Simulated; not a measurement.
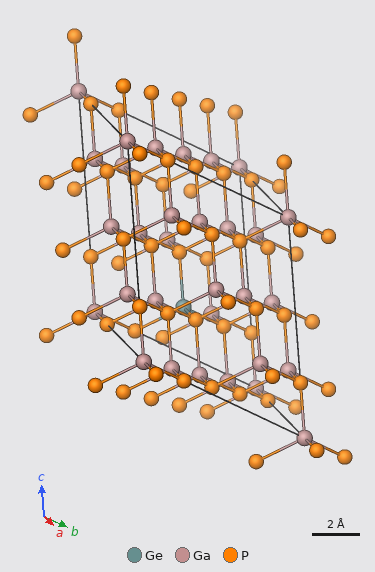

Starting structure of a defect cell of composition Ga₁₅GeP₁₆. Style: ball-and-stick. Shown: the cell of the calculation, slightly off an axis.

All numbers below come from DFT PBE, scalar-relativistic, plane waves, PAW.

Input file:
```yaml
crystal:
  lattice:
    - [-5.5051169637, -5.5051169637, 5.5051169637]
    - [5.5051169637, 5.5051169637, 5.5051169637]
    - [-5.5051169637, 5.5051169637, -5.5051169637]
  atoms:
    - { symbol: Ge, position: [0.25, 0.5, 0.25], spin: 0.2 }
    - { symbol: Ga, position: [0.5, 0.5, 0.0] }
    - { symbol: Ga, position: [0.25, 0.75, 0.0] }
    - { symbol: Ga, position: [0.75, 0.5, 0.75] }
    - { symbol: Ga, position: [0.5, 0.75, 0.75] }
    - { symbol: Ga, position: [0.25, 0.0, 0.75] }
    - { symbol: Ga, position: [0.0, 0.5, 0.5] }
    - { symbol: Ga, position: [0.75, 0.75, 0.5] }
    - { symbol: Ga, position: [0.5, 0.0, 0.5] }
    - { symbol: Ga, position: [0.25, 0.25, 0.5] }
    - { symbol: Ga, position: [0.0, 0.75, 0.25] }
    - { symbol: Ga, position: [0.75, 0.0, 0.25] }
    - { symbol: Ga, position: [0.5, 0.25, 0.25] }
    - { symbol: Ga, position: [0.0, 0.0, 0.0] }
    - { symbol: Ga, position: [0.75, 0.25, 0.0] }
    - { symbol: Ga, position: [0.0, 0.25, 0.75] }
    - { symbol: P, position: [0.0, 0.25, 0.0], spin: 0.2 }
    - { symbol: P, position: [0.25, 0.25, 0.75] }
    - { symbol: P, position: [0.0, 0.5, 0.75] }
    - { symbol: P, position: [0.5, 0.25, 0.5] }
    - { symbol: P, position: [0.25, 0.5, 0.5], spin: 0.2 }
    - { symbol: P, position: [0.0, 0.75, 0.5] }
    - { symbol: P, position: [0.75, 0.25, 0.25] }
    - { symbol: P, position: [0.5, 0.5, 0.25], spin: 0.2 }
    - { symbol: P, position: [0.25, 0.75, 0.25], spin: 0.2 }
    - { symbol: P, position: [0.0, 0.0, 0.25] }
    - { symbol: P, position: [0.75, 0.5, 0.0] }
    - { symbol: P, position: [0.5, 0.75, 0.0] }
    - { symbol: P, position: [0.25, 0.0, 0.0] }
    - { symbol: P, position: [0.75, 0.75, 0.75] }
    - { symbol: P, position: [0.5, 0.0, 0.75] }
    - { symbol: P, position: [0.75, 0.0, 0.5] }
  host:
    lattice:
      - [0.0, 2.7525584819, 2.7525584819]
      - [2.7525584819, 0.0, 2.7525584819]
      - [2.7525584819, 2.7525584819, 0.0]
    atoms:
      - { symbol: Ga, position: [0.0, 0.0, 0.0] }
      - { symbol: P, position: [0.25, 0.25, 0.25] }
basis:
  ecutwfc: 420
  xc_grid: 2
kpoints:
  mp_grid: { grid: [2, 2, 2], shift: [0.5, 0.5, 0.5] }
hamiltonian:
  xc: pbe
scf:
  occupations: { method: gaussian, width: 0.02 }
  lower_state_search: "off"
output:
  forces: true
  stress: false
  eigenvalues: true
  populations: true
  charged_corrections:
    defect_position: [0.25, 0.5, 0.25]
    epsilon: [[12.8489, 0.0, 0.0], [0.0, 12.8489, 0.0], [0.0, 0.0, 12.8489]]
  write_density: true
  write_potential: true
  elf: true
  volumetric_format: npy
magnetization:
  spin_polarized: true
relax:
  adjacent_minimum: "off"
  f_tol: 0.03
  max_steps: 40
```

Command:
```bash
dft run input.yaml --threads 8 --pin off --max-ram 16384MiB --backend cpu --events-out ev --progress --plain --runs-dir out
```

Q: Predict the outcome.

A: The energy falls by 29.3 meV per cell of the calculation in 2 geometry steps. Largest force component: 0.15 eV/Å at the start, 0.0077 eV/Å at the end. The largest moves, 0.037 Å, are those of P17, P21, P24 and P25. P17 goes along [−1 −1 −1]. Largest moves by element: P 0.037 Å, Ga 0.016 Å. Ge stays in place. The lattice vectors keep their values. Some distances before and after: Ge1–P17 2.384 → 2.421 Å. Cost: 47 s on 8 threads of Arm Neoverse V2, on a shared host, peak memory 2.5 GiB.

History of the run:

```tsv
step	E − E(0), meV/atom	largest force component, eV/Å
0	0.00	0.1500
1	-0.82	0.0582
2	-0.91	0.0077
```
